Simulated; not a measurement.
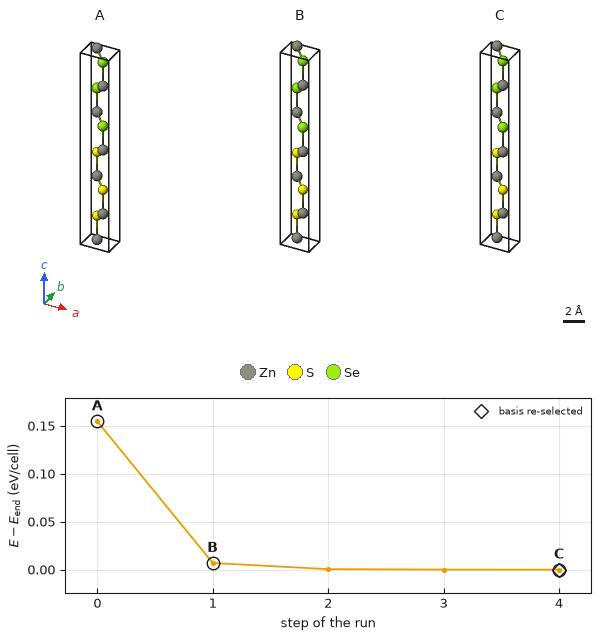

Frames of a relaxation of crystalline Zn₂SeS (set up in P3m1), marked on the history of the run. The picture is a ball-and-stick view of the cell of the calculation, seen slightly off an axis.

Case: superlattice of 3 and 3 planes along [0 0 1].

Theory: DFT PBE, scalar-relativistic, plane waves, PAW. Settings: plane-wave cutoff 420 eV; k-point mesh 12 × 12 × 2; occupations gaussian; smearing width 0.02 eV; no spin polarisation; cell and atoms relaxed; force threshold 0.01 eV/Å; at most 45 steps.

What happens along the run?

Answer. After 3 accepted moves (4 points after the start) the energy has fallen by 0.155 eV per cell of the calculation. The largest force component goes from 0.62 to 0.0031 eV/Å. The pressure goes from 0.28 to 0.00 GPa. At 1 point the geometry stayed and the basis and grid were re-selected for the new cell (energy shift of less than 0.05 meV per cell of the calculation at most each time). The atom that moves furthest relative to the cell is a Zn atom (0.21 Å along +c). By element the largest moves are Zn 0.21 Å, Se 0.14 Å, S 0.14 Å. Cell: a = b unchanged at 3.947 Å, c 19.417 → 19.436 Å (+0.1 %). Volume +0.1 %. Among the contacts that change: S–Zn 2.424 → 2.359 Å, Se–Zn 2.424 → 2.488 Å, Se–Zn 2.419 → 2.450 Å, S–Zn 2.419 → 2.393 Å. Bond angles that change, for instance: Zn–Se–Zn 109.3° → 107.3°, Se–Zn–Se 109.3° → 107.3°. The space group stays P3m1 (No. 156). Energy changes below include the shifts from bases selected anew. From step 0 to 1: Zn atoms move most (0.17 Å), volume +0.3 %, energy −0.148 eV per cell of the calculation. From step 1 to 4: a Zn atom moves most (0.03 Å), volume −0.3 %, energy −6.9 meV per cell of the calculation.

| step | E − E(0), meV/atom | largest force component, eV/Å | pressure, GPa | volume, Å³/atom | note |
| --- | --- | --- | --- | --- | --- |
| 0 | 0.00 | 0.6237 | 0.28 | 21.836 |  |
| 1 | -12.31 | 0.2208 | -0.15 | 21.905 |  |
| 2 | -12.84 | 0.0525 | -0.03 | 21.858 |  |
| 3 | -12.88 | 0.0031 | 0.00 | 21.847 |  |
| 4 | -12.89 | 0.0031 | 0.00 | 21.847 | same geometry, new basis |

A run of the PBE cell relaxation behind this (12 atoms in its input) took 2.8 min of wall time on 2 threads of Intel Xeon Platinum 8488C (Sapphire Rapids), with a peak memory of 1 GiB. Command: `dft run input.yaml --threads 2 --pin off --max-ram 5120MiB --backend cpu --events-out ev --progress --plain --runs-dir out`. The host was shared with other jobs. The program was a development build.
